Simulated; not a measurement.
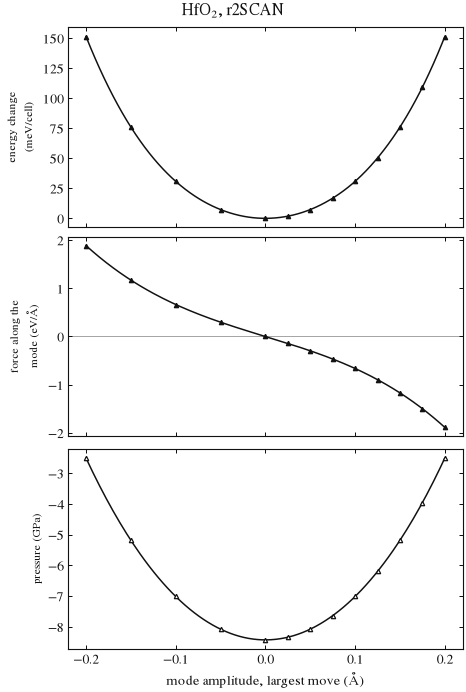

The picture above shows the energy change, force along the mode and pressure against mode amplitude for HfO₂, space group Fm-3m (No. 225).

Structure:
```yaml
crystal:
  lattice:
    - [0.00000, 2.55750, 2.55750]
    - [2.55750, 0.00000, 2.55750]
    - [2.55750, 2.55750, 0.00000]
  atoms:
    - { symbol: Hf, position: [0.00000, 0.00000, 0.00000] }
    - { symbol: O, position: [0.25000, 0.25000, 0.25000] }
    - { symbol: O, position: [0.75000, 0.75000, 0.75000] }
```

Displacement pattern for amplitude 1 (x, y, z for each atom, in the order of the cell):
```
atom      x      y      z
 Hf1  -0.10  -0.10  -0.10
  O2   0.58   0.58   0.58
  O3   0.58   0.58   0.58
```

How it was computed, with an electronic-structure code: a normal mode of the cell frozen into a crystal at growing amplitude, by plane-wave density functional theory with PAW datasets, free energies less that of the undisturbed cell, pressure positive in compression; scalar-relativistic. Level: r2SCAN, no spin polarisation.

wave cutoff 500 eV; k mesh 8×8×8; occupations Gaussian; smearing width 0.05 eV; k shift (0, 0, 0) (mesh steps); start as given.

The points at mode amplitude −0.15, −0.05, 0.1 and 0.2 follow from computed ones by symmetry.

Question: Does the undistorted structure sit at the bottom of the curve?

Answer: Yes: the energy rises on both sides of the starting structure, which is therefore a minimum along this path.

Question: What does the force along the mode do across the range?

Answer: It falls from 1.89 eV/Å at mode amplitude −0.200 Å to −1.89 eV/Å at 0.200 Å, and changes sign near 0.000 Å.

Keep in mind: reference crystal is not relaxed.

Timing: 9 of the runs behind this (r2SCAN single point; inputs of 3 atoms) took 4 to 6.7 s of wall time each (median 5.8 s), on 1 to 2 threads of Arm Neoverse V1 or virtual AMD Turin (Zen 5). Launch command of the longest: `dft run input.yaml --threads 2 --pin off --max-ram 5120MiB --backend cpu --events-out ev --progress --plain --runs-dir out`. The hosts were shared, and the program was a development build.
